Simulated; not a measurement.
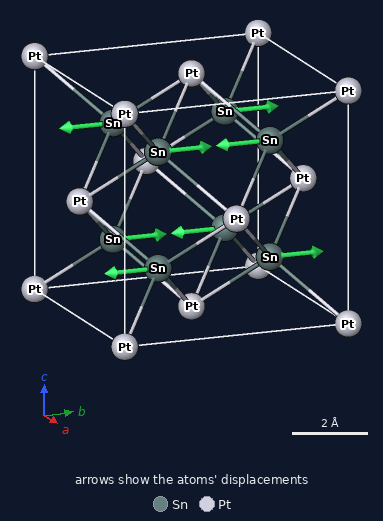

One vibrational mode of crystalline Sn2Pt at the zone centre. The green arrows are the displacements of the atoms (eigenvector over the root of the mass), of arbitrary overall length and sign. The picture is a ball-and-stick view of the conventional cell (4 times the calculation's cell), seen slightly off an axis. Lengths and directions refer to the drawn axes.

Computed with an electronic-structure code, DFT PBEsol, scalar-relativistic, plane waves, PAW. Settings: plane-wave cutoff 420 eV; k-point mesh 12 × 12 × 12; occupations fermi dirac; smearing width 0.15 eV; no spin polarisation.

The frequencies depend somewhat on the k-mesh and the smearing.

Q: Describe the mode and give its frequency.

A: This is the T₂g mode (triply degenerate; one member of the set is drawn) at 143 cm⁻¹, the highest optical level, Raman-active by symmetry. The Pt atoms stay at rest; atoms of one kind move against one another, with no net shift of their sublattice.

Time and hardware: a run of the PBEsol phonon calculation behind this needed 99 s (wall time) on one thread of Arm Neoverse V1, with a peak memory of 1.2 GiB. The host was shared with other jobs. The program was a development build.
